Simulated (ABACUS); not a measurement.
# ZnSe: geometry relaxation (part 2 of 2)

ZnSe (F-43m, 2 atoms in the cell); Kohn-Sham DFT of a periodic cell, TM, SG15 ONCV 1.2 PBE, no spin polarisation (ABACUS 3.10.1); cutoff 1374.17 eV, 5×5×5 k-mesh, fermi-dirac of 0.05 eV. The structure derives from an entry of the Crystallography Open Database.

Geometry of the input (Å; fractional positions):
```
0.0000  2.8338  2.8338
2.8338  0.0000  2.8338
2.8338  2.8338  0.0000
Se 0.7500  0.7500  0.7500
Zn 0.0000  0.0000  0.0000
```

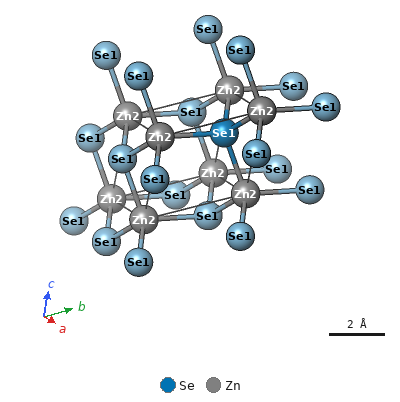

Fig. 1: The geometry at step 1 of the log (ball-and-stick view of the cell of the calculation, seen slightly off an axis; neighbours outside the cell are drawn fainter; atoms are numbered from 1 in the order of the input).

**The program's output, continued**
```
----------------------------------------------------------
     Energy           Rydberg                 eV
----------------------------------------------------------
 E_KohnSham     -418.8982390210      -5699.4029328517
 E_Harris       -418.8651590214      -5698.9528563666
 E_Fermi        0.5681730675         7.7303911684
----------------------------------------------------------

 PW ALGORITHM --------------- ION=   1  ELEC=   6--------------------------------

 Density error is 1.96490165712e-06
                          Error Threshold = 5.15656169821e-08
----------------------------------------------------------
     Energy           Rydberg                 eV
----------------------------------------------------------
 E_KohnSham     -418.8982476294      -5699.4030499749
 E_Harris       -418.9092042138      -5699.5521219536
 E_Fermi        0.5682816628         7.7318686831
----------------------------------------------------------

 PW ALGORITHM --------------- ION=   1  ELEC=   7--------------------------------

 Density error is 2.45983123691e-08
                          Error Threshold = 7.55731406584e-09
----------------------------------------------------------
     Energy           Rydberg                 eV
----------------------------------------------------------
 E_KohnSham     -418.8982480428      -5699.4030555989
 E_Harris       -418.8988614291      -5699.4114011477
 E_Fermi        0.5682129670         7.7309340293
----------------------------------------------------------

 PW ALGORITHM --------------- ION=   1  ELEC=   8--------------------------------

 Density error is 4.64303645472e-10
                          Error Threshold = 9.46088937272e-11
----------------------------------------------------------
     Energy           Rydberg                 eV
----------------------------------------------------------
 E_KohnSham     -418.8982480535      -5699.4030557455
 E_KS(sigma->0) -418.8982480529      -5699.4030557366
 E_Harris       -418.8980437847      -5699.4002765254
 E_band         -47.8665237572       -651.2574665498
 E_one_elec     -353.3265917529      -4807.2549027589
 E_Hartree      179.2131570810       2438.3200928700
 E_xc           -40.1703257045       -546.5453200977
 E_Ewald        -204.6144876758      -2783.9229257412
 E_entropy(-TS) -0.0000000013        -0.0000000177
 E_descf        0.0000000000         0.0000000000
 E_exx          0.0000000000         0.0000000000
 E_Fermi        0.5682146775         7.7309573013
----------------------------------------------------------

 charge density convergence is achieved
 final etot is -5699.4030557 eV
 EFERMI = 7.7309573013 eV

 STATE ENERGY(eV) AND OCCUPATIONS    NSPIN == 1
[... levels at 3 further k points ...]

------------------------------------------------------------------------------------------
 TOTAL-FORCE (eV/Angstrom)
------------------------------------------------------------------------------------------
                       Se1         0.0000000000         0.0000000000         0.0000000000
                       Zn1         0.0000000000         0.0000000000         0.0000000000
------------------------------------------------------------------------------------------

----------------------------------------------------------------
 TOTAL-STRESS (KBAR)
----------------------------------------------------------------
        -2.2740032467        -0.0000000000         0.0000000000
        -0.0000000000        -2.2740032467         0.0000000000
        -0.0000000000         0.0000000000        -2.2740032467
----------------------------------------------------------------
 TOTAL-PRESSURE: -2.274003 KBAR

 Largest gradient in force is 0.000000 eV/A.
 Threshold is 0.010000 eV/A.

 Largest gradient in stress is 2.274003 kbar.
 Threshold is 1.000000 kbar.

 Relaxation is not converged yet!
CARTESIAN COORDINATES ( UNIT =       7.573263380400 Bohr ).
    atom                   x                   y                   z     mag                  vx                  vy                  vz
tauc_Se1            1.0589472629        1.0589472629        1.0589472629  0.0000        0.0000000000        0.0000000000        0.0000000000
tauc_Zn1            0.0000000000        0.0000000000        0.0000000000  0.0000        0.0000000000        0.0000000000        0.0000000000

                          Volume (Bohr^3) = 305.652813
                             Volume (A^3) = 45.293020

 Lattice vectors: (Cartesian coordinate: in unit of a_0)
            -0.000000           +0.705965           +0.705965
            +0.705965           -0.000000           +0.705965
            +0.705965           +0.705965           +0.000000
 Reciprocal vectors: (Cartesian coordinate: in unit of 2 pi/a_0)
            -0.708251           +0.708251           +0.708251
            +0.708251           -0.708251           +0.708251
            +0.708251           +0.708251           -0.708251

 -------------------------------------------
 STEP OF RELAXATION : 2
 -------------------------------------------

[... set-up of the moved cell ...]

 PW ALGORITHM --------------- ION=   2  ELEC=   1--------------------------------
 Notice: Threshold on eigenvalues was too large.
 hsover_error=0.260000 > DRHO=0.000018
 Origin diag ethr = 0.010000
 New diag ethr = 0.000000

 Density error is 0.000000772087
                          Error Threshold = 0.000000069549
----------------------------------------------------------
     Energy           Rydberg                 eV
----------------------------------------------------------
 E_KohnSham     -418.9073754576      -5699.5272404482
 E_Harris       -418.8979427094      -5699.3989013252
 E_Fermi        0.5741938610         7.8123082668
----------------------------------------------------------

[... 2 further cycles ...]
 PW ALGORITHM --------------- ION=   2  ELEC=   4--------------------------------

 Density error is 0.000000009301
                          Error Threshold = 0.000000000506
----------------------------------------------------------
     Energy           Rydberg                 eV
----------------------------------------------------------
 E_KohnSham     -418.8982553983      -5699.4031556767
 E_KS(sigma->0) -418.8982553978      -5699.4031556693
 E_Harris       -418.8967608800      -5699.3828217110
 E_band         -47.7637362256       -649.8589704378
 E_one_elec     -352.7658524663      -4799.6256533684
 E_Hartree      178.9875114569       2435.2500266545
 E_xc           -40.1744508647       -546.6014457806
 E_Ewald        -204.9454635233      -2788.4260831674
 E_entropy(-TS) -0.0000000011        -0.0000000149
 E_descf        0.0000000000         0.0000000000
 E_exx          0.0000000000         0.0000000000
 E_Fermi        0.5738977254         7.8082791347
----------------------------------------------------------

 charge density convergence is achieved
 final etot is -5699.40315567671 eV
 EFERMI = 7.80827913468 eV

 STATE ENERGY(eV) AND OCCUPATIONS    NSPIN == 1
[... levels at 3 further k points ...]

------------------------------------------------------------------------------------------
 TOTAL-FORCE (eV/Angstrom)
------------------------------------------------------------------------------------------
                       Se1         0.0000000000         0.0000000000         0.0000000000
                       Zn1         0.0000000000         0.0000000000         0.0000000000
------------------------------------------------------------------------------------------

----------------------------------------------------------------
 TOTAL-STRESS (KBAR)
----------------------------------------------------------------
         1.1764817714        -0.0000000000         0.0000000000
        -0.0000000000         1.1764817714         0.0000000000
        -0.0000000000         0.0000000000         1.1764817714
----------------------------------------------------------------
 TOTAL-PRESSURE: 1.176482 KBAR

 Largest gradient in force is 0.000000 eV/A.
 Threshold is 0.010000 eV/A.

 Largest gradient in stress is 1.176482 kbar.
 Threshold is 1.000000 kbar.

 Relaxation is not converged yet!
CARTESIAN COORDINATES ( UNIT =       7.573263380400 Bohr ).
    atom                   x                   y                   z     mag                  vx                  vy                  vz
tauc_Se1            1.0594247656        1.0594247656        1.0594247656  0.0000        0.0000000000        0.0000000000        0.0000000000
tauc_Zn1            0.0000000000        0.0000000000        0.0000000000  0.0000        0.0000000000        0.0000000000        0.0000000000

                          Volume (Bohr^3) = 306.066477
                             Volume (A^3) = 45.354318

 Lattice vectors: (Cartesian coordinate: in unit of a_0)
            -0.000000           +0.706283           +0.706283
            +0.706283           -0.000000           +0.706283
            +0.706283           +0.706283           +0.000000
 Reciprocal vectors: (Cartesian coordinate: in unit of 2 pi/a_0)
            -0.707931           +0.707931           +0.707931
            +0.707931           -0.707931           +0.707931
            +0.707931           +0.707931           -0.707931

 -------------------------------------------
 STEP OF RELAXATION : 3
 -------------------------------------------

[... set-up of the moved cell ...]

 PW ALGORITHM --------------- ION=   3  ELEC=   1--------------------------------
 Notice: Threshold on eigenvalues was too large.
 hsover_error=0.260000 > DRHO=0.000003
 Origin diag ethr = 0.010000
 New diag ethr = 0.000000

 Density error is 0.000000905933
                          Error Threshold = 0.000000011690
----------------------------------------------------------
     Energy           Rydberg                 eV
----------------------------------------------------------
 E_KohnSham     -418.8982553090      -5699.4031544609
 E_Harris       -418.9157949804      -5699.6417939329
 E_Fermi        0.5722561590         7.7859444781
----------------------------------------------------------

[... 2 further cycles ...]
 PW ALGORITHM --------------- ION=   3  ELEC=   4--------------------------------

 Density error is 0.000000000488
                          Error Threshold = 0.000000000082
----------------------------------------------------------
     Energy           Rydberg                 eV
----------------------------------------------------------
 E_KohnSham     -418.8982566107      -5699.4031721717
 E_KS(sigma->0) -418.8982566101      -5699.4031721639
 E_Harris       -418.8980919330      -5699.4009316164
 E_band         -47.7921110585       -650.2450298449
 E_one_elec     -352.9216904355      -4801.7459377146
 E_Hartree      179.0497579150       2436.0969331648
 E_xc           -40.1732333424       -546.5848805408
 E_Ewald        -204.8530907467      -2787.1692870656
 E_entropy(-TS) -0.0000000011        -0.0000000156
 E_descf        0.0000000000         0.0000000000
 E_exx          0.0000000000         0.0000000000
 E_Fermi        0.5722914448         7.7864245661
----------------------------------------------------------

 charge density convergence is achieved
 final etot is -5699.40317217173 eV
 EFERMI = 7.78642456613 eV

 STATE ENERGY(eV) AND OCCUPATIONS    NSPIN == 1
 1/3 kpoint (Cartesian) = 0.00000 0.00000 0.00000 (5209 pws)
       1    -118.449114       0.016000
       2     -72.759560       0.016000
       3     -72.759560       0.016000
       4     -72.759560       0.016000
       5      -6.311928       0.016000
       6       0.445925       0.016000
       7       0.445925       0.016000
       8       0.445925       0.016000
       9       0.809193       0.016000
      10       0.809193       0.016000
      11       7.015985       0.016000
      12       7.015985       0.016000
      13       7.015985       0.016000
      14       8.501439       0.000000
      15      12.990868       0.000000
      16      12.990868       0.000000
      17      12.990868       0.000000

 2/3 kpoint (Cartesian) = 0.14159 0.14159 0.14159 (5258 pws)
       1    -118.449113       0.128000
       2     -72.759604       0.128000
       3     -72.759570       0.128000
       4     -72.759570       0.128000
       5      -6.069574       0.128000
       6       0.478194       0.128000
       7       0.482375       0.128000
       8       0.482375       0.128000
       9       0.808113       0.128000
      10       0.808113       0.128000
      11       4.689551       0.128000
      12       6.679380       0.128000
      13       6.679380       0.128000
      14       9.875469       0.000000
      15      13.108592       0.000000
      16      13.489544       0.000000
      17      13.489544       0.000000

 3/3 kpoint (Cartesian) = 0.28317 0.28317 0.28317 (5264 pws)
       1    -118.449110       0.128000
       2     -72.759660       0.128000
       3     -72.759582       0.128000
       4     -72.759582       0.128000
       5      -5.617758       0.128000
       6       0.528308       0.128000
       7       0.528308       0.128000
       8       0.772109       0.128000
       9       0.823797       0.128000
      10       0.823797       0.128000
      11       2.338193       0.128000
      12       6.226511       0.128000
      13       6.226511       0.128000
      14       9.796895       0.000000
      15      13.523284       0.000000
      16      13.523284       0.000000
      17      14.920012       0.000000

------------------------------------------------------------------------------------------
 TOTAL-FORCE (eV/Angstrom)
------------------------------------------------------------------------------------------
                       Se1         0.0000000000         0.0000000000         0.0000000000
                       Zn1         0.0000000000         0.0000000000         0.0000000000
------------------------------------------------------------------------------------------

----------------------------------------------------------------
 TOTAL-STRESS (KBAR)
----------------------------------------------------------------
        -0.0192300281         0.0000000000         0.0000000000
        -0.0000000000        -0.0192300281         0.0000000000
        -0.0000000000         0.0000000000        -0.0192300281
----------------------------------------------------------------
 TOTAL-PRESSURE: -0.019230 KBAR

 Largest gradient in force is 0.000000 eV/A.
 Threshold is 0.010000 eV/A.

 Largest gradient in stress is 0.019230 kbar.
 Threshold is 1.000000 kbar.

 Relaxation is converged!

 --------------------------------------------
 !FINAL_ETOT_IS -5699.4031721717274195 eV
 --------------------------------------------
```

**Trajectory as extended XYZ (Å, eV, eV/Å), 3 frames, from step=0 to step=2**
```
2
Lattice="0.0000 2.8338 2.8338 2.8338 0.0000 2.8338 2.8338 2.8338 0.0000" Properties=species:S:1:pos:R:3:forces:R:3 step=0 energy=-5699.40306 pressure_GPa=-0.23
Se    4.2507    4.2507    4.2507    0.0000   0.0000   0.0000
Zn    0.0000    0.0000    0.0000    0.0000   0.0000   0.0000
2
Lattice="-0.0000 2.8292 2.8292 2.8292 -0.0000 2.8292 2.8292 2.8292 0.0000" Properties=species:S:1:pos:R:3:forces:R:3 step=1 energy=-5699.40316 pressure_GPa=0.12
Se    4.2438    4.2438    4.2438    0.0000   0.0000   0.0000
Zn    0.0000    0.0000    0.0000    0.0000   0.0000   0.0000
2
Lattice="-0.0000 2.8305 2.8305 2.8305 -0.0000 2.8305 2.8305 2.8305 0.0000" Properties=species:S:1:pos:R:3:forces:R:3 step=2 energy=-5699.40317 pressure_GPa=-0.00
Se    4.2457    4.2457    4.2457    0.0000   0.0000   0.0000
Zn    0.0000    0.0000    0.0000    0.0000   0.0000   0.0000
```

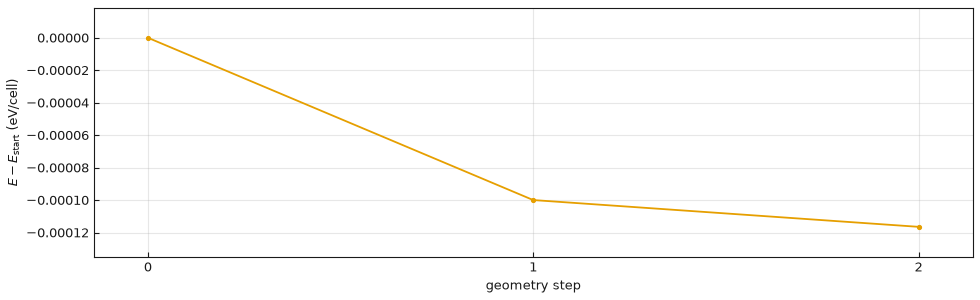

Fig. 2: Progress of the relaxation, step by step (steps are counted from 0). The energy falls by 0.1 meV per cell of the calculation in 2 geometry steps. All forces vanish by symmetry, so only the cell relaxes. The pressure goes from −0.23 to 0.00 GPa. No atom moves by more than 0.005 Å relative to the cell. The volume changes by −0.3 %, with a = b = c 5.668 → 5.661 Å (−0.1 %). The space group stays F-43m (No. 216).

**Summary**

| quantity | value |
| --- | --- |
| outcome | converged |
| space group (tolerance 0.01 Å) | F-43m (216) |
| electrons treated | 26 |
| free energy | −5699.4032 eV |
| Fermi energy | 7.786 eV |
| gap on the k-point mesh | 1.49 eV |
| pressure | 0.00 GPa |
| final volume | 45.35 Å³ |
| largest force (length of the vector) at the end | under 0.001 eV/Å |
| final cell | a = 4.003 Å, b = 4.003 Å, c = 4.003 Å, α = 60.00°, β = 60.00°, γ = 60.00° |

Hardware: 4 MPI ranks of AMD EPYC 9R45 (Zen 5). The host was shared with other jobs.
